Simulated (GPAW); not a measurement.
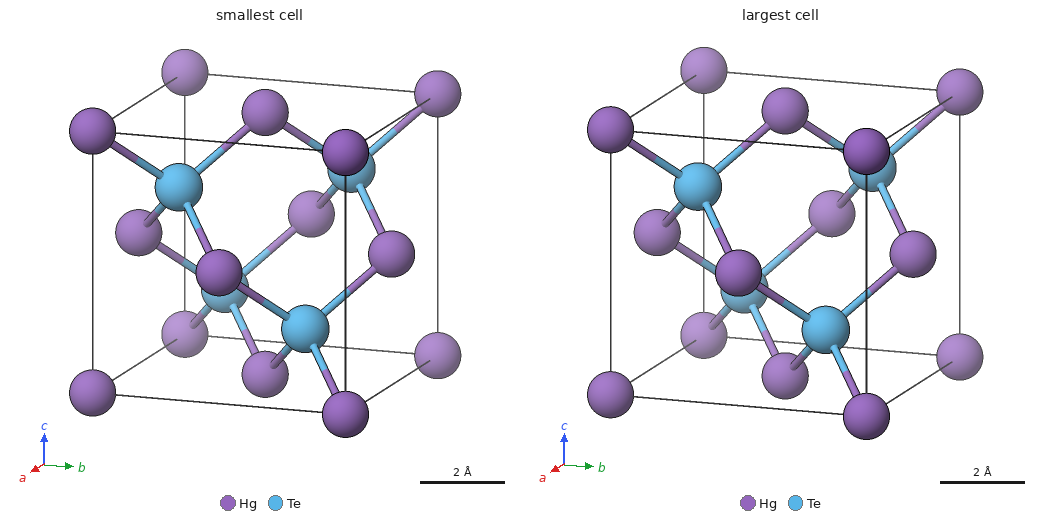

HgTe, zinc blende type, space group F-43m (No. 216), relaxed (cell and atoms, zero pressure) with five choices of dispersion term on top of PBEsol; the smallest and the largest of the relaxed conventional cells are drawn to one scale (sticks follow a distance rule). The start was a structure as deposited in the Crystallography Open Database.

Alike in all runs: GPAW 26.7.0; functional PBEsol; potentials PAW data sets generated in the run's folder for this functional; cutoff 600 eV; k mesh 7 × 7 × 7 on the run's cell of 2 atoms; occupations fermi-dirac, width 0.05 eV; no spin polarisation; no spin-orbit coupling. All runs are metallic.

| level | volume (Å³/atom) | a (Å) |
| --- | --- | --- |
| D4 | ? | ? |
| D3(BJ)-ATM | 33.36 | 6.438 |
| none | 34.42 | 6.506 |
| D3 | 33.33 | 6.436 |
| D3(BJ) | 33.22 | 6.429 |

Question: Fill in the row of D4.

Answer: Volume 33.68 Å³/atom; a 6.459 Å. That is between D3(BJ)-ATM and none in volume.

Question: Order the levels by the relaxed volume, smallest first.

Answer: D3(BJ) (33.22 Å³/atom), D3 (33.33 Å³/atom), D3(BJ)-ATM (33.36 Å³/atom), D4 (33.68 Å³/atom), none (34.42 Å³/atom). Rows within a few tenths of a per cent can't be told apart.

Caveat: semilocal functionals underestimate gaps, so a compound with a small gap can come out metallic; later steps reuse the first step's grids; pairwise dispersion terms can overbind metals strongly; spin-orbit coupling is left out, which matters for Hg, if less for volumes and forces than for levels.

Cost: 5 timed runs behind this (inputs of 2 atoms) took 62 s to 4.8 min of wall time each (median 2.4 min), on one thread of Intel Xeon at 2.5 GHz (Skylake/Cascade Lake). Of these: PBEsol+D3(BJ) cell relaxation, 62 s; PBEsol+D3 cell relaxation, 2 min; PBEsol cell relaxation, 2.4 min; PBEsol+D4 cell relaxation, 4.8 min. The times give a sense of scale, and aren't a controlled comparison. The hosts were shared with other jobs.
